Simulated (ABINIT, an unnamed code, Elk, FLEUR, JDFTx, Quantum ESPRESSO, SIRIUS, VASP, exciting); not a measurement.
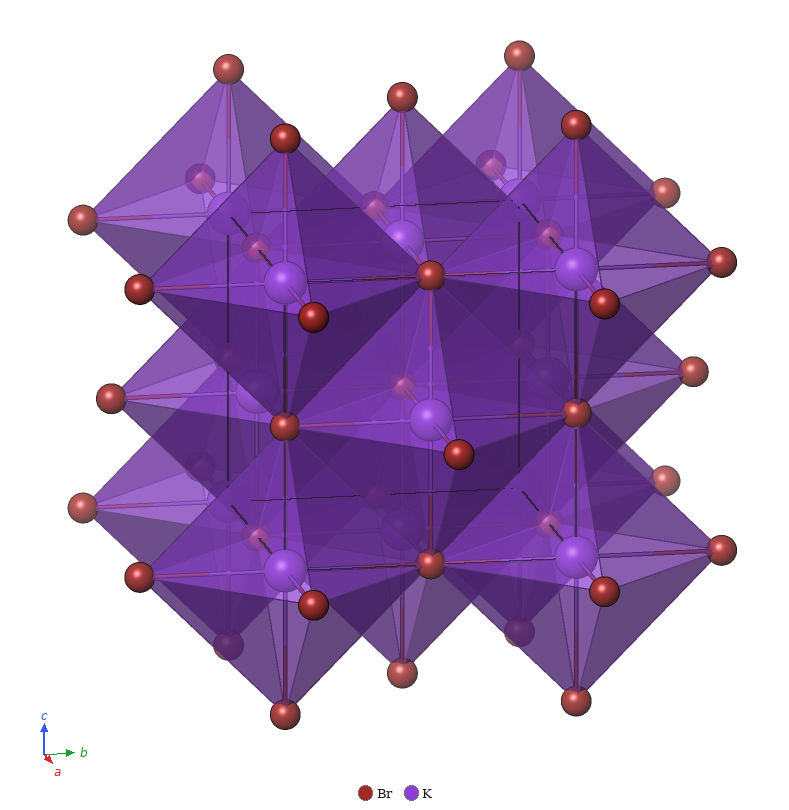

KBr, rock salt (NaCl type), space group Fm-3m (No. 225), a = 6.600 Å, b = 6.600 Å, c = 6.600 Å, α = 90.00°, β = 90.00°, γ = 90.00°. This polyhedral model is shown slightly off an axis. The box is the conventional unit cell; atoms on or close to its faces, edges and corners are drawn wherever they repeat. Some neighbours outside the box are added. The cell is a structure as deposited in the Crystallography Open Database.

One fixed geometry in nine programs or potential sets. Alike in all runs: functional PBE; k mesh 7 × 7 × 7 on the run's cell of 2 atoms; occupations fermi-dirac, width 0.05 eV; no spin polarisation; no spin-orbit coupling. A dash marks a pressure that wasn't computed or isn't reliable.

| program | gap (eV) | pressure (GPa) |
| --- | --- | --- |
| FLEUR (all-electron) | 4.44 | - |
| Quantum ESPRESSO (SSSP 1.3 efficiency) | 4.44 | 0.7 |
| VASP (PBE potentials, release 64 Br, K_sv) | 4.43 | 0.8 |
| SIRIUS (PseudoDojo 0.4.1 standard) | 4.44 | 0.7 |
| JDFTx (PseudoDojo 0.5 standard) | 4.44 | 0.7 |
| Elk (all-electron) | 4.44 | - |
| unnamed code (unnamed-code PAW soft_1) | 4.44 | 0.7 |
| ABINIT (JTH PAW PBE v2.0) | ? | ? |
| exciting (all-electron) | 4.45 | - |

**Estimate the row of ABINIT (JTH PAW PBE v2.0).**

A gap of 4.43 eV and a pressure of 0.7 GPa. The other rows span 4.43 to 4.45 eV and 0.7 to 0.8 GPa.

**Is this cell larger or smaller than the equilibrium cell of this functional?**

Smaller: all pressures given are positive (0.7 to 0.8 GPa), so its volume would grow, by the pressure over the bulk modulus to first order.

Gaps are the least found on the k-mesh, which misses some points of high symmetry; where the band edges lie there, the true gap is smaller, at times by an eV. Plane-wave pressures hold the error of each finite cutoff.

Notes on single rows: JDFTx (PseudoDojo 0.5 standard): the empty levels aren't tightly converged; exciting (all-electron): rgkmax is low for these elements, so energy differences scatter by about 1 meV per atom.

Caveat: semilocal functionals give gaps below the measured ones.

Run times:

|  | FLEUR | Quantum ESPRESSO | VASP | SIRIUS | JDFTx | Elk | unnamed code | ABINIT | exciting |
| --- | --- | --- | --- | --- | --- | --- | --- | --- | --- |
| wall time | - | - | - | - | - | - | 1.4 s | - | - |
| run on | 1 thread | 1 thread | 1 core | 1 thread | 1 thread | 4 threads | 1 thread | 1 thread | 1 thread |
| processor | Arm Neoverse V1 | Intel Xeon 6975P-C (Granite Rapids) | AMD EPYC 9R45 (Zen 5) | Arm Neoverse V1 | Arm Neoverse V1 | Arm Neoverse N1 | Intel Xeon at 2.3 GHz | Arm Neoverse V1 | AMD EPYC 7R43 (Zen 3) |
| launch command | `inpgen -f crystal.txt -profile fastHighL; fleur_MPI` | `OMP_NUM_THREADS=1 pw.x -in pw.in > pw.out` | `mpirun -np 1 vasp_std > vasp.out` | several commands | `jdftx -c 1 -i KBr.in -o KBr.out` | `OMP_NUM_THREADS=4 elk` | `dft run input.yaml --threads 1 --pin off --max-ram 3584MiB --backend cpu --events-out ev --progress --plain --runs-dir out` | `abinit run.abi > log 2>&1` | `OMP_NUM_THREADS=1 exciting_smp` |

Each time is that of a single run on a shared host, so it is rough. A run may also have computed things that aren't shown. The unnamed code was a development build. Quantum ESPRESSO was version 7.5.
